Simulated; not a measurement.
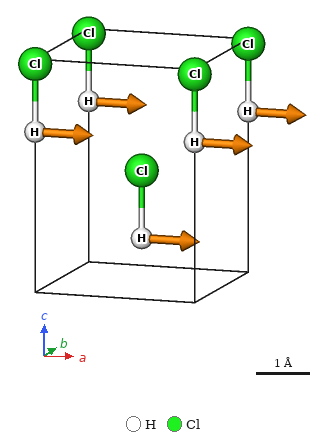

Normal modes of solid HCl relaxed at 14 GPa, space group I4mm (No. 107), at the zone centre. The optical levels lie at 57i (×2), 2640 cm⁻¹. One mode is drawn. The orange arrows are the displacements of the atoms (eigenvector over the root of the mass), of arbitrary overall length and sign. The picture is a ball-and-stick view of the conventional cell (2 times the calculation's cell), seen slightly off an axis. Lengths and directions refer to the drawn axes.

Method: DFT PBEsol, scalar-relativistic, plane waves, PAW. Settings: plane-wave cutoff 420 eV; k-point mesh 8 × 8 × 8; occupations fixed; target pressure 14 GPa; no spin polarisation.

Frequencies are those without the non-analytic (LO–TO) term.

To which level does it belong?

The level at 57i cm⁻¹. This is the E mode (doubly degenerate; one member of the set is drawn), the lowest optical level, infrared- and Raman-active by symmetry. The Cl atoms hardly move; the H sublattice moves as a whole against them, along a; the Cl–H bond lengths don't change to first order, so for these it is a bending, tilting or sliding motion; the kinetic energy is shared as H 97 %, Cl 3 %. The frequency is imaginary, so the structure is unstable against this distortion. Freezing in the drawn pattern lowers the space group from I4mm to Cm (No. 8). Its infrared intensity is 14 (D/Å)²/amu for the set.

Run time: the PBEsol phonon run behind this took 24 s of wall time on one thread (processor not recorded). The program was a development build.
